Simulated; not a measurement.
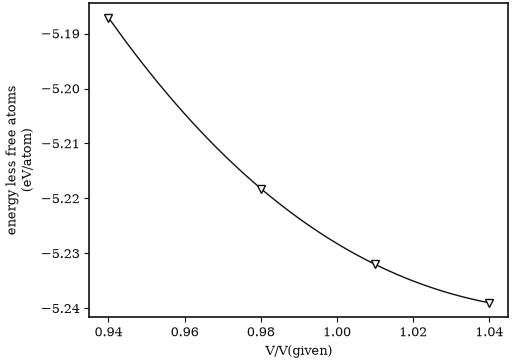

The figure shows the energy less free atoms against V/V(given).

Calculation: periodic Kohn-Sham DFT of a crystal at fixed atoms, scaled to the stated factor times the given cell; pressure positive in compression, energy less spherical unpolarised free atoms. Level: PBE.

**For which of these solids was it computed?**
A. Ga, C2/c (No. 15), 18.5 Å³/atom
B. TaN, P6_3/mmc (No. 194), 9.9 Å³/atom
C. MgF₂, P4_2/mnm (No. 136), 10.7 Å³/atom
D. CuI, P6_3mc (No. 186), 28.5 Å³/atom

C, MgF₂: energy less free atoms from −5.2390 eV/atom to −5.1871 eV/atom. The others give: TaN, energy less free atoms from −9.4289 eV/atom to −9.0233 eV/atom; Ga, energy less free atoms from −2.8833 eV/atom to −2.8607 eV/atom; CuI, energy less free atoms from −2.7681 eV/atom to −2.7530 eV/atom.

For CuI, limits of the calculation: no spin-orbit coupling on heavy atoms; the atomic fractions, and in a volume scan the shape, are frozen while scaling, which makes layered, chain and framework solids too stiff.

For Ga, limits of the calculation: the atomic fractions, and in a volume scan the shape, are frozen while scaling, which makes layered, chain and framework solids too stiff.

For MgF₂, limits of the calculation: the volumes run don't bracket the minimum of the energy, so any equilibrium value is extrapolated; the atomic fractions, and in a volume scan the shape, are frozen while scaling, which makes layered, chain and framework solids too stiff.

For TaN, limits of the calculation: cell far from its zero-pressure volume; no spin-orbit coupling on heavy atoms; the volumes run don't bracket the minimum of the energy, so any equilibrium value is extrapolated; the atomic fractions, and in a volume scan the shape, are frozen while scaling, which makes layered, chain and framework solids too stiff.

Run times: 17 timed runs behind this (inputs of 2 to 6 atoms) took 17 s to 2.1 min of wall time each (median 72 s), on 1 to 2 threads of various Arm Neoverse and Intel Xeon processors. Launch command of the longest: `dft run input.yaml --threads 1 --pin off --max-ram 4096MiB --backend cpu --events-out ev --progress --plain --runs-dir out`. The hosts were shared, and the program was a development build.
